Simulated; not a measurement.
Here is a crystal structure:

```
CELL_PARAMETERS angstrom
5.56258 0.00000 0.00000
-2.78129 4.81734 0.00000
0.00000 0.00000 3.25600
ATOMIC_POSITIONS crystal
Tl 0.00000 0.00000 0.00000
Bi 0.66667 0.33333 0.50000
Bi 0.33333 0.66667 0.50000
```

> Summarise the structure in words.

The stoichiometry is TlBi2. The atoms follow space group P6/mmm (No. 191); the Bravais lattice is primitive hexagonal. The structure type is AlB₂ type. The cell comprises 1 formula unit: 1 Tl, 2 Bi. The Tl atoms are each bonded to twelve Bi and two Tl (3.60 Å to Bi, 3.26 Å to Tl). About every Bi there are six Tl and five Bi (3.60 Å to Tl, 3.21 to 3.26 Å to Bi). The bonds build a three-dimensional framework.

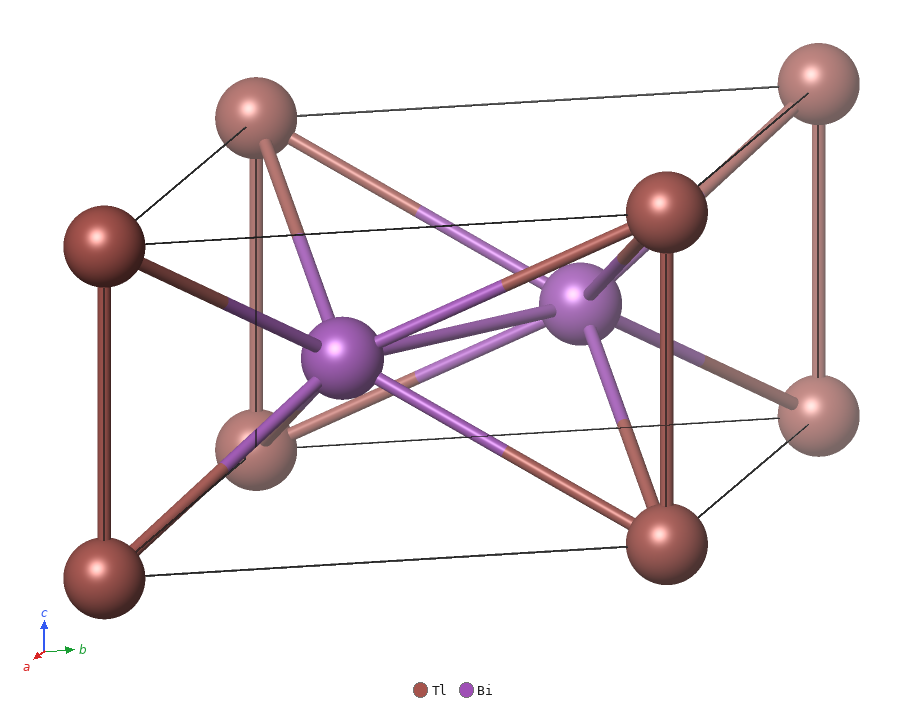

This ball-and-stick model is shown slightly off an axis. Lines trace the edges of the conventional unit cell.

The structure was taken from a structure listed in the Materials Project. The cell was then strained or its atoms displaced on purpose. A calculation with the program used it as input.

At this level of theory the cell isn't at rest (compressed, at 6 GPa), so its distances can differ from those at equilibrium, the more so the softer the solid.

Timing: the PBE single point behind this (3 atoms in its input) took 5.5 s (wall time) on one thread (processor not recorded). Command: `dft run input.yaml --threads 1 --pin off --max-ram 1331MiB --backend cpu --events-out ev --progress --plain --runs-dir out`. The program was a development build.
